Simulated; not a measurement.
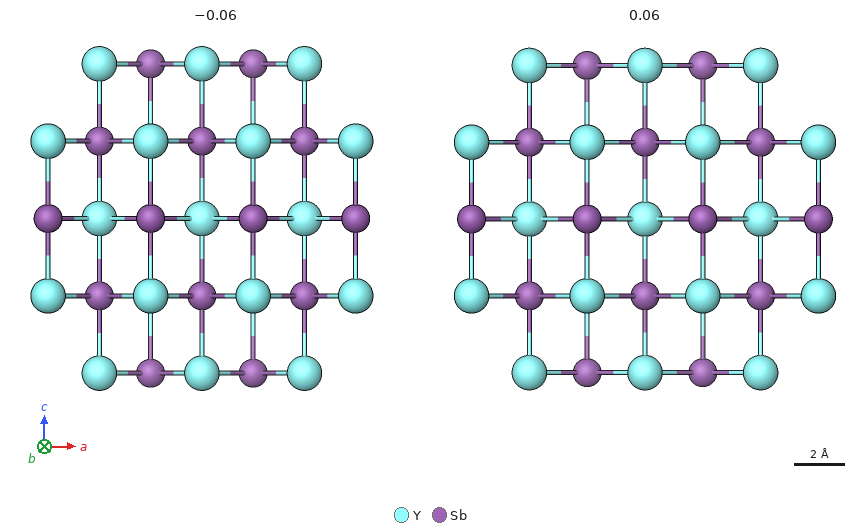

Solid YSb (set up in Fm-3m), under uniaxial strain along a (b, c relaxed, atoms fixed by symmetry), with energies (extrapolated to zero smearing) counted from the relaxed crystal, which is the row at zero; the cubic crystal is set up in a tetragonal cell with a = a(cubic)/√2 and c = a(cubic). The picture shows the first and the last member. Style: ball-and-stick. Shown: the cell of the calculation, repeated 2 × 1 × 1 with one cell outlined, along the b axis.

Computed with an electronic-structure code: DFT PBE, scalar-relativistic, plane waves, PAW. Set-up: plane-wave cutoff 420 eV; k-point mesh 10 × 10 × 8; occupations gaussian; smearing width 0.1 eV; no spin polarisation; force threshold 0.008 eV/Å.

| strain | energy (meV/atom) | a (Å) | b (Å) | c (Å) |
| --- | --- | --- | --- | --- |
| −0.06 | 25.33 | 4.124 | 4.539 | 6.221 |
| −0.04 | 11.16 | 4.212 | 4.487 | 6.216 |
| −0.02 | 2.76 | 4.299 | 4.437 | 6.210 |
| 0.0 | 0.00 | 4.387 | 4.387 | 6.204 |
| 0.02 | ? | ? | ? | ? |
| 0.04 | 10.39 | 4.563 | 4.297 | 6.187 |
| 0.06 | 23.16 | 4.650 | 4.256 | 6.177 |

Fill in the missing row.

Answer. A parabola through three neighbouring rows (0.0, 0.04, 0.06) gives, with Lagrange weights, (0.3333)(0.00) + (1.0000)(10.39) + (−0.3333)(23.16) = 2.67 meV/atom. The calculation gives 2.61 meV/atom (a = 4.475 Å, b = 4.342 Å, c = 6.197 Å). The estimate is 0.06 meV/atom too high. From the first member to the last: Sb–Y 3.066 → 3.152 Å, Sb–Y 3.110 → 3.089 Å.

The whole series:

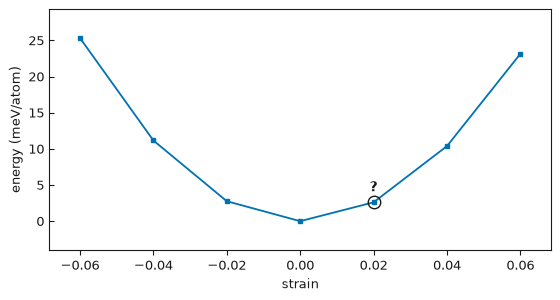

Wall time of the runs with 4 atoms in the input, where recorded: PBE single point, 8.8 s; PBE cell relaxation (6 runs), 66 to 83 s each. They ran on one thread (processor not recorded). Launch command: `dft run input.yaml --threads 1 --pin off --max-ram 1331MiB --backend cpu --events-out ev --progress --plain --runs-dir out`. Each time covers all that its run computed. The program was a development build.
